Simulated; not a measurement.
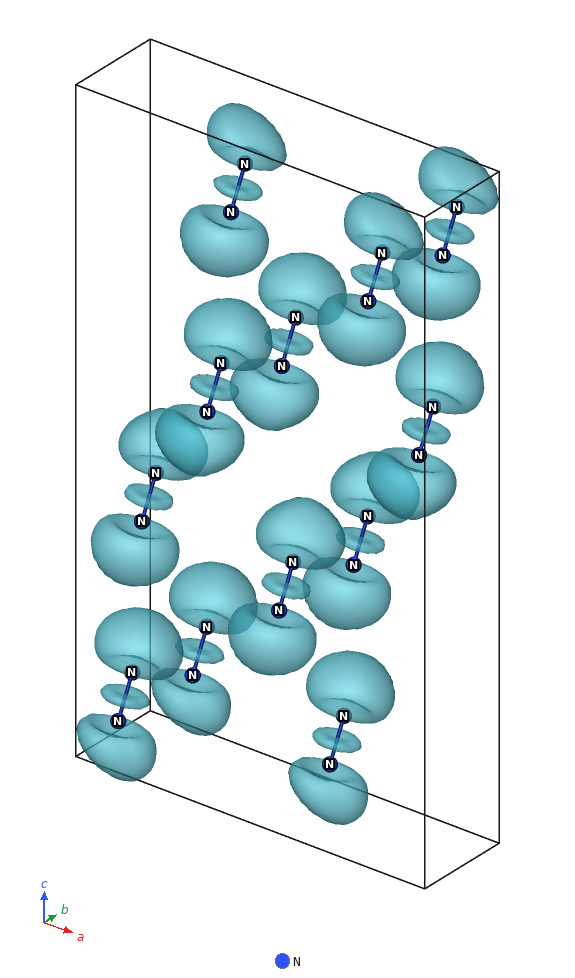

*N. Isosurface of the electron localisation function at 0.8 (cyan), seen slightly off an axis. Only the valence region is drawn (cores and ρ < 0.01 e/Å³ removed). Sticks mark near contacts.*

Space group C2/m; a cell that goes back to a database of computed crystals (as listed there, or changed since), not necessarily the ambient phase; not relaxed (largest force 0.8 eV/Å).

Computed with an electronic-structure code, DFT PBEsol, scalar-relativistic, plane waves, PAW.

Core electrons are frozen (PAW), and the valence fields are smoothed inside the atomic spheres.

### Where are the electrons localised?

The ELF exceeds this value in eight regions between bonded N–N atoms (shared pairs) and 16 lobes on N, pointing away from the bonds (lone pairs), counted in one cell of 16 atoms. Any copies at cell faces, edges or corners count once. Along the contacts the grid gives the following. N–N (1.10 Å): the ELF peaks at about 0.85 between the atoms (inside overlapping PAW spheres, so only a guide): a multiple bond.

Time and hardware: the PBEsol single point behind this (8 atoms in its input) took 10 s (wall time) on 2 threads of Intel Xeon Platinum 8375C (Ice Lake), with a peak memory of 0.73 GiB. The host was shared with other jobs. The program was a development build.
